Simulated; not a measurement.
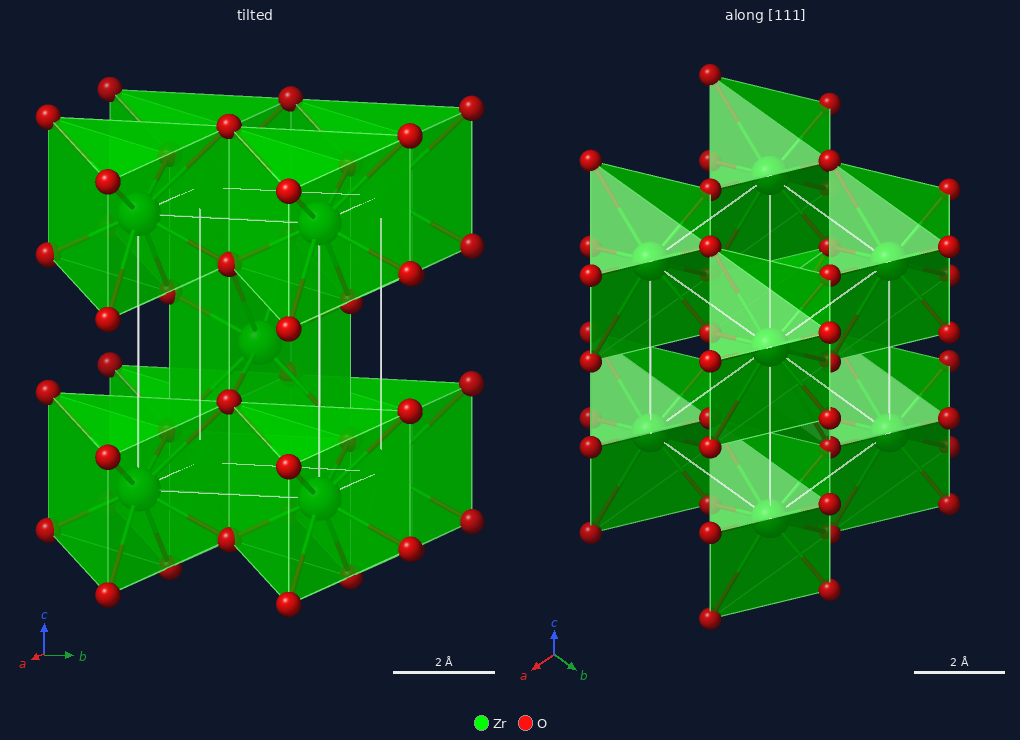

Crystal structure, polyhedral style, seen slightly off an axis and along [111]. Lines trace the edges of the conventional unit cell. Some neighbours outside the box are added.

Describe the arrangement of the atoms.

The structure is one of ZrO₂. The symmetry is that of P4_2/nmc (No. 137), on a primitive tetragonal lattice. The cell has 6 atoms, namely 2 Zr, 4 O. Taking every contact within bonding distance, one finds Zr 8 and O 4. Some metal-metal contacts may not be counted.

The cell started as a structure listed in the Materials Project. Later steps of the study changed the cell or its atoms. The atoms were relaxed in a fixed cell with DFT PBE, scalar-relativistic, plane waves, PAW.

At this level of theory the cell isn't at rest (stretched, at -16 GPa), so its distances can differ from those at equilibrium, the more so the softer the solid.

Time and hardware: the PBE relaxation behind this (6 atoms in its input) needed 6.5 s of wall time on one thread of Intel Xeon 6975P-C (Granite Rapids), with a peak memory of 0.44 GiB. The host was shared, so the time is rough. The program was a development build.
